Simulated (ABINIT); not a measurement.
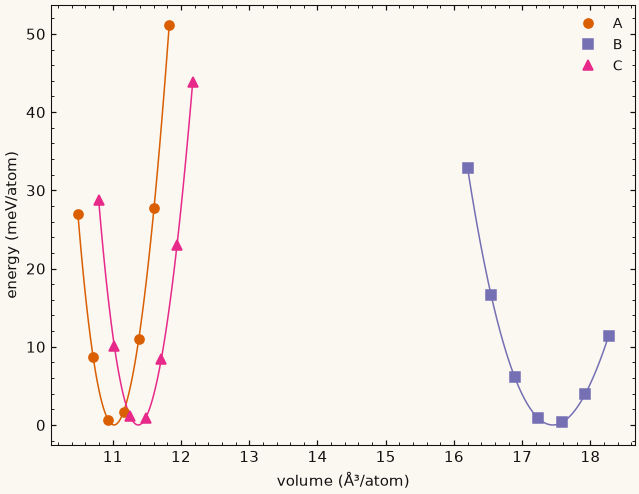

The plot gives the computed energy against volume, with one curve for each compound, for HfN, NbC and ScS (all in space group Fm-3m (No. 225)). The labels are replaced by letters.

Calculation (ABINIT 10.8.3): plane-wave DFT, no spin polarisation; energies at scaled volumes of the given cell, shape and fractions fixed, counted from the fit's minimum, third-order Birch-Murnaghan fit. Level: revPBE with D3.

occupations Fermi–Dirac; smearing width 0.05 eV; potentials JTH PAW PBE v2.0.

**Which letter stands for which compound?**

A: NbC; B: ScS; C: HfN.

Caveats: pressures at fixed basis lie under the slope of the energies; the cutoff is too low for a sound stress, which is left out (HfN).

Cost: 3 timed runs behind this (revPBE+D3 equation of state; inputs of 2 atoms) took 70 s to 2.3 min of wall time each, on one thread of Arm Neoverse V1 or Arm Neoverse V2. Launch command: `abinit run.abi > log 2>&1`. The hosts were shared with other jobs.
